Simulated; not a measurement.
Given this structure:

```
CELL_PARAMETERS angstrom
3.61294 0.00000 0.00000
0.00000 3.61294 0.00000
0.00000 0.00000 3.61294
ATOMIC_POSITIONS crystal
Rh 0.00000 0.00000 0.00000
Rh 0.00000 0.50000 0.50000
Rh 0.50000 0.00000 0.50000
Rh 0.50000 0.50000 0.00000
```

### Work out the structure from the coordinates.

The element is rhodium. The structure has Fm-3m (No. 225) symmetry and a face-centred cubic lattice. This arrangement goes by the name face-centred cubic (Cu type). The cell holds four atoms. The coordination shell of Rh holds twelve Rh in a cuboctahedral arrangement at 2.55 Å. The bonds build a three-dimensional framework.

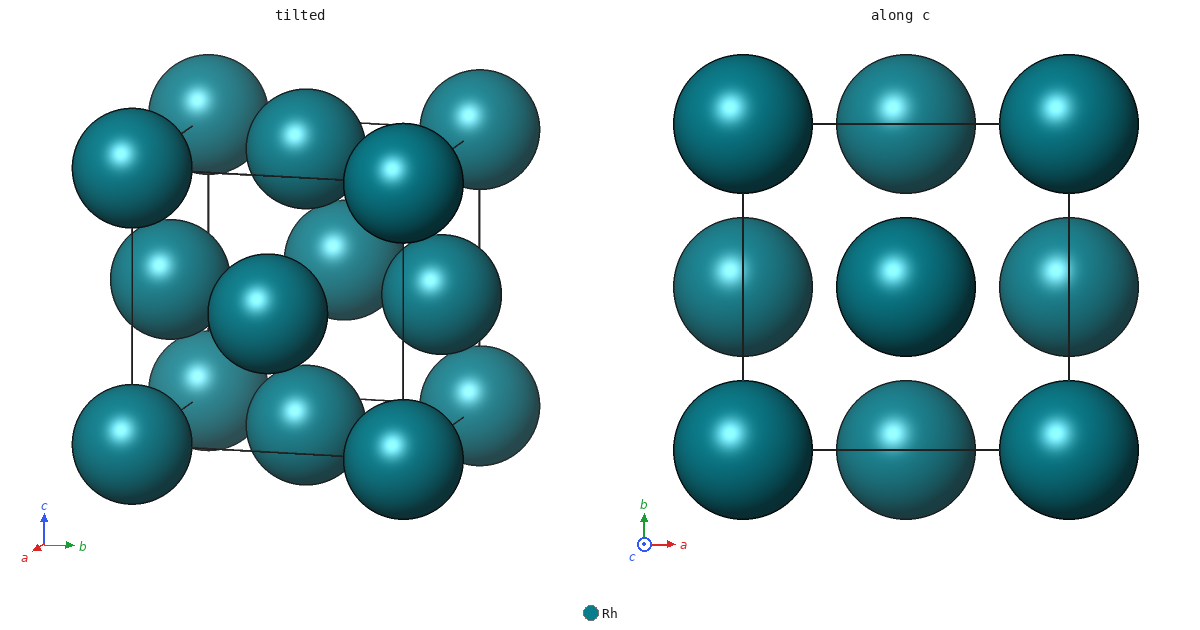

The image is a spheres-only drawing of a crystal, viewed slightly off an axis and along the c axis. The edges of the conventional unit cell are marked.

Provenance: a structure as deposited in the Crystallography Open Database. The cell was then strained or its atoms displaced on purpose. It was the input of a calculation with the program.

At this level of theory the run's own cell isn't at rest (compressed, at 57 GPa), so its distances can differ from those at equilibrium, the more so the softer the solid.

The PBEsol single point behind this took 1.9 s of wall time on one thread of Intel Xeon Platinum 8488C (Sapphire Rapids), with a peak memory of 0.39 GiB. The command was `dft run input.yaml --threads 1 --pin off --max-ram 2560MiB --backend cpu --events-out ev --progress --plain --runs-dir out`. The host was shared, and the program was a development build.
